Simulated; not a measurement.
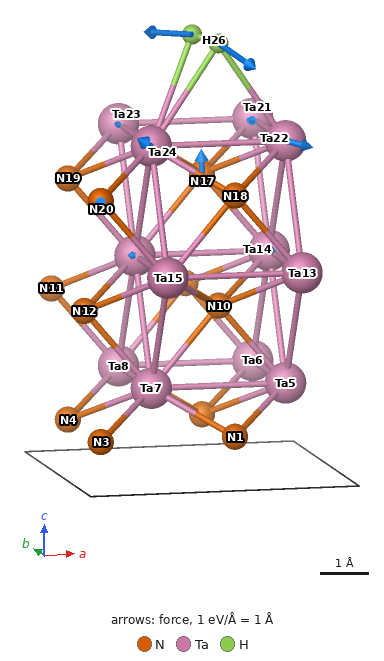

Starting geometry of a slab of composition Ta6HN6 (cut from the P-6m2 phase) with the computed forces as blue arrows. A ball-and-stick model of the cell of the calculation, outlined in the plane, without the vacuum (origin shifted), seen slightly off an axis.

Case: 1 H2 a cell, tilted, over a hollow Ta-Ta site. The slab is the (1 0 0) face of TaN with H2 on it. 12 atoms are held fixed.

Theory: DFT PBE+D3(BJ), scalar-relativistic, plane waves, PAW. Settings: plane-wave cutoff 420 eV; k-point mesh 3 × 3 × 1; occupations gaussian; smearing width 0.1 eV; no spin polarisation; dipole correction; atoms relaxed in a fixed cell; force threshold 0.04 eV/Å; at most 100 steps.

Question: Is this structure relaxed? If not, where do the atoms go?

Answer: It isn't relaxed: the largest force vector, on H atoms, is 1.37 eV/Å. The final displacements follow the starting forces only in part (cosine between the two patterns 0.59). The atom that moves furthest is an H atom (1.68 Å at 57° to the normal (−c side)). Largest moves by element: H 1.68 Å, Ta 0.06 Å, N 0.02 Å. The cell doesn't change. Among the contacts that change: H–H 0.750 → 2.254 Å, H–Ta 3.369 → 1.916 Å, H–Ta 2.563 → 1.915 Å, H–Ta 2.522 → 1.933 Å. New near contacts form, among them: H–Ta (3.37 → 1.92 Å). Over 12 geometry steps the energy falls by 2.485 eV per cell of the calculation. The largest force component left free by the constraints goes from 1.2 to 0.021 eV/Å.

Limits of the set-up: the periodic images lie only 5.8 Å apart, so the values are limited by the cell's size.

The PBE+D3(BJ) relaxation behind this (26 atoms in its input) took 5 min of wall time on 4 threads of Arm Neoverse V2, with a peak memory of 2.3 GiB. The command was `dft run input.yaml --threads 4 --pin off --max-ram 10240MiB --backend cpu --events-out ev --progress --plain --runs-dir out`. The host was shared, so the time is rough. The program was a development build.
